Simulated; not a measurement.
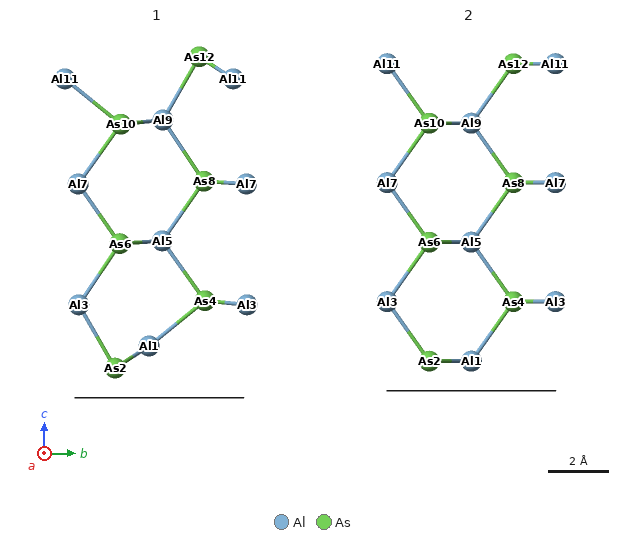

Two geometries of a slab of composition AlAs (cut from the F-43m phase), drawn at one scale. One is the start of a relaxation, the other its converged end. A ball-and-stick model of the 2 × 1 repeat of the cell, outlined in the plane, without the vacuum, seen along the a axis.

These are results of DFT PBEsol, scalar-relativistic, plane waves, PAW, not measurements. Set-up: plane-wave cutoff 420 eV; k-point mesh 7 × 5 × 1; occupations gaussian; smearing width 0.05 eV; no spin polarisation; dipole correction; atoms relaxed in a fixed cell; force threshold 0.02 eV/Å; at most 60 steps.

Which of the two is the end point?

Structure 1 is the relaxed one. Case: (1 1 0) slab, atoms relaxed. The slab is the (1 1 0) face of AlAs. Over 5 geometry steps the energy falls by 1.438 eV per cell of the calculation. Largest force component: 1.4 eV/Å at the start, 0.0056 eV/Å at the end. The largest moves relative to the structure's centre, 0.62 Å, are those of Al1 and Al11. Al1 goes at 34° to the normal (+c side). By element the largest moves are Al 0.62 Å, As 0.25 Å. The cell doesn't change. Among the contacts that change: Al1–As4 2.457 → 2.425 Å, Al11–As12 2.457 → 2.427 Å, Al3–As6 2.457 → 2.484 Å, Al5–As6 2.457 → 2.468 Å. Among the angles between lasting bonds that change: Al1–As2–Al3 109.5° → 88.2°, Al1–As4–Al5 109.5° → 93.6°, As2–Al1–As4 109.5° → 124.0°. The run took of the order of 5 core-minutes on a shared host.
